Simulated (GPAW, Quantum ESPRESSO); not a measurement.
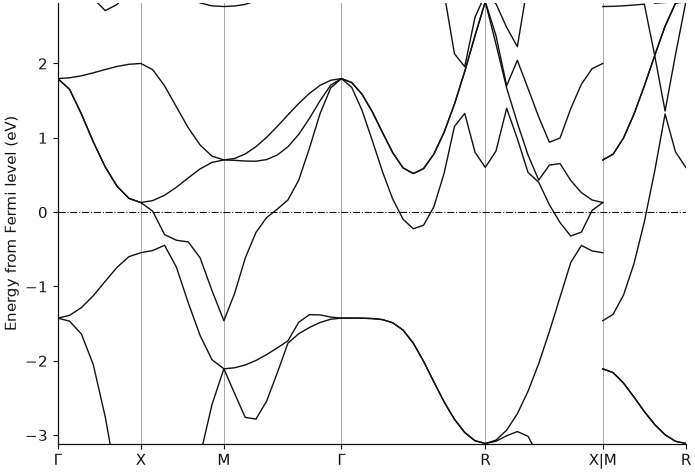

Band structure. Energies are counted from the Fermi level.

Which system does the plot belong to?
A. rutile TiO₂, space group P4_2/mnm, 6 atoms in the cell (a = 4.600 Å, c = 2.959 Å (tetragonal axes)); PBE+U
B. CsCl-type TiAl, space group Pm-3m (No. 221), 2 atoms in the cell (cubic a = 3.179 Å); PBEsol
C. WSi₂, space group I4/mmm (No. 139), 3 atoms in the primitive cell (a = 3.214 Å, c = 7.830 Å (tetragonal axes)); PBEsol

B. A metal: 1 band crosses the Fermi level along this path. Bands cross the Fermi level on X–M, M–Γ, Γ–R, R–X and M–R, and not on Γ–X. At X the nearest levels lie 0.55 eV below and 0.13 eV above the Fermi level. A simple cubic lattice: the path Γ–X–M–Γ–R–X|M–R runs through the special points of its Brillouin zone.

Method: PBEsol, GBRV 1.5 PBEsol, no spin polarisation, no spin-orbit coupling, 8×8×8 k mesh, 612 eV cutoff, Fermi-Dirac smearing of 0.05 eV (Quantum ESPRESSO).

The k mesh is thin for a metal, so its Fermi level is uncertain. The usual form of TiAl is tetragonal (L1₀). Bands are joined in order of energy, so crossings between the computed points show as kinks or gaps.

Quantum ESPRESSO was version 7.5.
